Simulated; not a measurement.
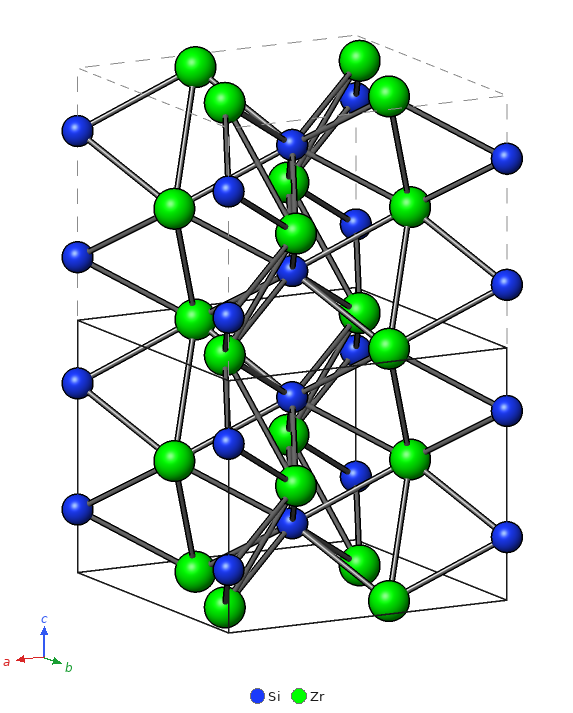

View from a general direction, drawn as a ball-and-stick model. The conventional unit cell (solid box) is repeated to 1×1×2 cells.

Zr2Si, space group I4/mcm (No. 140), a = 6.61 Å, b = 6.61 Å, c = 5.40 Å, α = 90.00°, β = 90.00°, γ = 90.00°.

The calculation used DFT, PAW plane waves, PBEsol, spin-orbit, with an energy cutoff of 420 eV, k-points about 0.25 Å⁻¹ apart, Fermi-Dirac smearing of 0.1 eV, no moments seeded, so the run stays non-magnetic, spinor wavefunctions.

Question: Is it a metal or an insulator at this level of theory?

Answer: No gap: in this calculation bands cross the Fermi level.

Question: What is the computed pressure?

Answer: The computed pressure is -4.2 GPa (stretched: it would shrink). The stress isn't hydrostatic: its largest component is 5.3 GPa in size.

The picture shows a structure as deposited in the Crystallography Open Database, scaled to 101.4 % of the listed volume; the geometry isn't optimised. An electronic-structure calculation with the program was run on it.

At this level of theory the cell isn't at rest (stretched, at -4 GPa), so its distances can differ from those at equilibrium, the more so the softer the solid.

Run time: the run behind this (6 atoms in its input) took 3 min of wall time on 2 threads (processor not recorded). The program was a development build.
